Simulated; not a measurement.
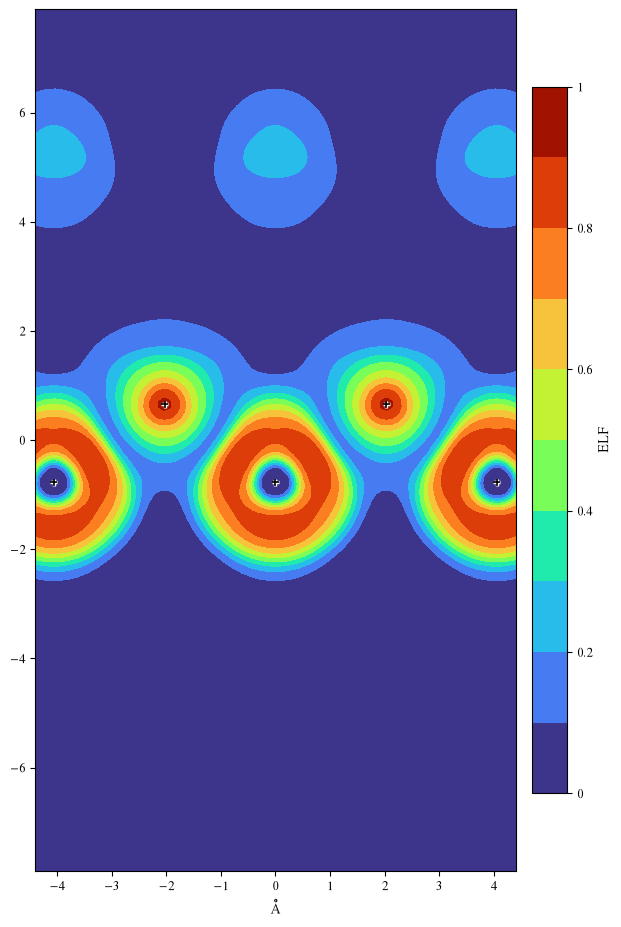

The electron localisation function on a plane through atoms (crosses mark nuclei in the plane).

Computed with DFT PBEsol, scalar-relativistic, plane waves, PAW.

Candidates:
A. CdS (slab), a = 4.06 Å, b = 4.06 Å, c = 30.66 Å, α = 90.00°, β = 90.00°, γ = 90.00°. Not relaxed (largest force 0.4 eV/Å).
B. Ga2O3, a = 7.54 Å, b = 7.65 Å, c = 8.42 Å, α = 72.48°, β = 75.38°, γ = 67.31°. Space group C2/m; a cell that goes back to a database of computed crystals (as listed there, or changed since), not necessarily the ambient phase.
C. Ga16NO23 (cell with a defect), a = 7.54 Å, b = 7.65 Å, c = 8.42 Å, α = 72.48°, β = 75.38°, γ = 67.31°. Spin-polarised.

> Which system is this?

Candidate A: CdS on the (010) plane of the calculation cell, a cut from vacuum to vacuum, which holds S and Cd. Cd–S (2.48 Å): the ELF peaks at about 0.90 in the valence shell of S, 0.8 Å from its nucleus, and is about 0.35 at the midpoint.

Wall time of the runs: PBEsol single point (2 runs, 6 to 40 atoms), 16 to 22 s each; PBEsol relaxation (40 atoms), 4.1 min. They ran on 4 threads of Arm Neoverse V1 or Intel Xeon at 2.5 GHz (Skylake/Cascade Lake). This isn't a like-for-like benchmark. The hosts were shared with other jobs. The program was a development build.
